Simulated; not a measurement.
Read the following structure.

```yaml
crystal:
  lattice:
    - [4.21083, 0.00000, 0.00000]
    - [0.00000, 4.21083, 0.00000]
    - [0.00000, 0.00000, 4.21083]
  atoms:
    - { symbol: Co, position: [0.00000, 0.00000, 0.00000] }
    - { symbol: O, position: [0.50000, 0.00000, 0.00000] }
    - { symbol: Co, position: [0.00000, 0.50000, 0.50000] }
    - { symbol: O, position: [0.50000, 0.50000, 0.50000] }
    - { symbol: Co, position: [0.50000, 0.00000, 0.50000] }
    - { symbol: O, position: [0.00000, 0.00000, 0.50000] }
    - { symbol: Co, position: [0.50000, 0.50000, 0.00000] }
    - { symbol: O, position: [0.00000, 0.50000, 0.00000] }
```

**Say what kind of structure these coordinates give.**

Chemical formula CoO. Space group Fm-3m (No. 225), lattice face-centred cubic. Its structure type: rock salt (NaCl type). It has 8 atoms to the cell (4 Co, 4 O). The neighbours of Co are six O in an octahedral arrangement at 2.11 Å. Each O atom is coordinated by six Co in an octahedral arrangement at 2.11 Å. The bonds build a three-dimensional framework.

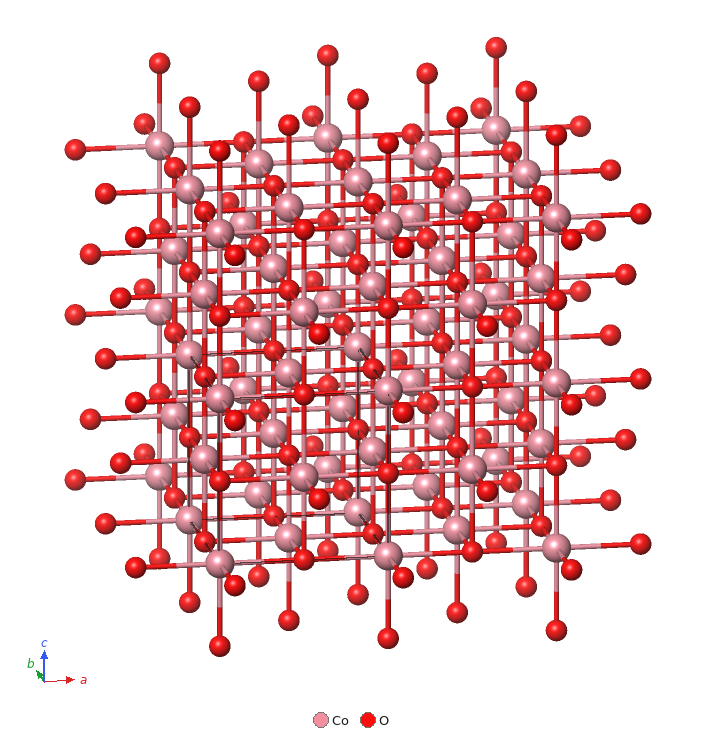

The image is a ball-and-stick drawing of a crystal, viewed slightly off an axis. The structure is repeated 2×2×2 times; solid lines mark one conventional unit cell. Some neighbours outside the box are added. Colours: cobalt pink, oxygen red.

It goes back to a structure listed in the Materials Project, with elements exchanged, so it need not be a known form of the compound. It is drawn as it came out of a relaxation with the program, DFT r2SCAN, scalar-relativistic, plane waves, PAW.

Time and hardware: the r2SCAN cell relaxation behind this (2 atoms in its input) took 69 s (wall time) on one thread of Arm Neoverse V2, with a peak memory of 0.5 GiB. Launch command: `dft run input.yaml --threads 1 --pin off --max-ram 2560MiB --backend cpu --events-out ev --progress --plain --runs-dir out`. The host was shared, and the program was a development build.
